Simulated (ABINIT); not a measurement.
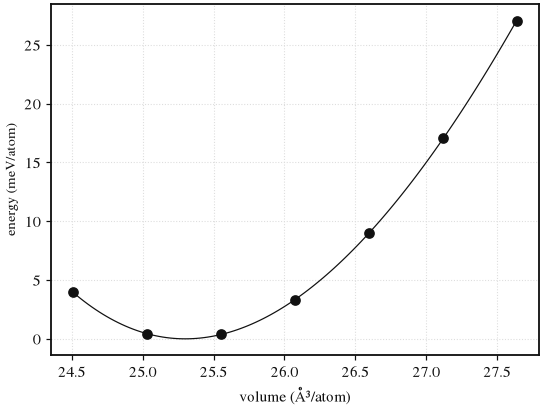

Plotted: energy against volume for MnBr₂, space group P-3m1 (No. 164).

Structure:
```yaml
crystal:
  lattice:
    - [3.82000, 0.00000, 0.00000]
    - [-1.91000, 3.30822, 0.00000]
    - [0.00000, 0.00000, 6.19000]
  atoms:
    - { symbol: Br, position: [0.66667, 0.33333, 0.75000] }
    - { symbol: Br, position: [0.33333, 0.66667, 0.25000] }
    - { symbol: Mn, position: [0.00000, 0.00000, 0.00000] }
```

How it was computed, with ABINIT 10.8.3: plane-wave DFT, collinear spins; energies at scaled volumes of the given cell, shape and fractions fixed, counted from the fit's minimum, third-order Birch-Murnaghan fit. Level: PBEsol, collinear spin.

k mesh 8×8×5; occupations Fermi–Dirac; smearing width 0.05 eV; potentials JTH PAW PBE v2.0; wave cutoff 707.5 eV; program settings ecut fine grid 1306.15 eV.

From this curve and the settings, what does the calculation give for the pressure at the same points?

The pressure falls from 1.64 GPa at volume 24.51 Å³/atom to −3.40 GPa at 27.64 Å³/atom, and changes sign near 25.32 Å³/atom.

```
volume (Å³/atom)  pressure (GPa)
           24.51            1.64
           25.03            0.54
           25.55           -0.45
           26.08           -1.32
           26.60           -2.12
           27.12           -2.82
           27.64           -3.40
```

Caveats: pressures at fixed basis lie under the slope of the energies; the atomic fractions, and in a volume scan the shape, are frozen while scaling, which makes layered, chain and framework solids too stiff.

Time and hardware: the PBEsol equation of state behind this (3 atoms in its input) took 12 min on 4 MPI ranks of Arm Neoverse V1. Launch command: `mpirun --bind-to none -np 4 abinit run.abi > log 2>&1`. The host was shared with other jobs, which can slow a run.
